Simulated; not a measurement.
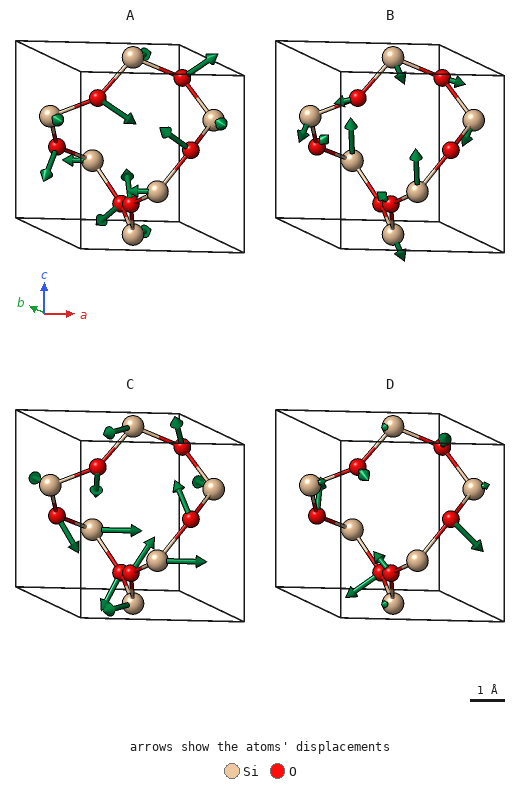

Four optical modes of a crystal of SiO$_{2}$ at the zone centre, in no order (one member of each degenerate set). Displacements are drawn as green arrows; their common scale and sign are arbitrary. The picture is a ball-and-stick view of the cell of the calculation, seen slightly off an axis.

Level of theory: DFT r2SCAN, scalar-relativistic, plane waves, PAW. Set-up: plane-wave cutoff 500 eV; k-point mesh 6 × 6 × 4; occupations gaussian; smearing width 0.05 eV; no spin polarisation.

Frequencies are those without the non-analytic (LO–TO) term.

Order them from the lowest to the highest frequency (imaginary ones first).

Answer. D (129 cm⁻¹), A (209 cm⁻¹), C (353 cm⁻¹), B (694 cm⁻¹). D, E: Atoms of one kind move against one another, with no net shift of any sublattice; it mainly bends the O–Si bonds; the kinetic energy is shared as O 95 %, Si 5 %. A, A₁: Atoms of one kind move against one another, with no net shift of any sublattice; it mainly bends the O–Si bonds; the kinetic energy is shared as O 80 %, Si 20 %. C, A₁: Atoms of one kind move against one another, with no net shift of any sublattice; it mainly bends the O–Si bonds; the kinetic energy is shared as Si 52 %, O 48 %. B, E: The kinetic energy is shared as Si 71 %, O 29 %.

Run time: a run of the r2SCAN phonon calculation behind this took 2.8 min of wall time on 2 threads of virtual AMD Turin (Zen 5), with a peak memory of 0.93 GiB. Launch command: `dft run input.yaml --threads 2 --pin off --max-ram 5120MiB --backend cpu --events-out ev --progress --plain --runs-dir out`. The host was shared with other jobs. The program was a development build.
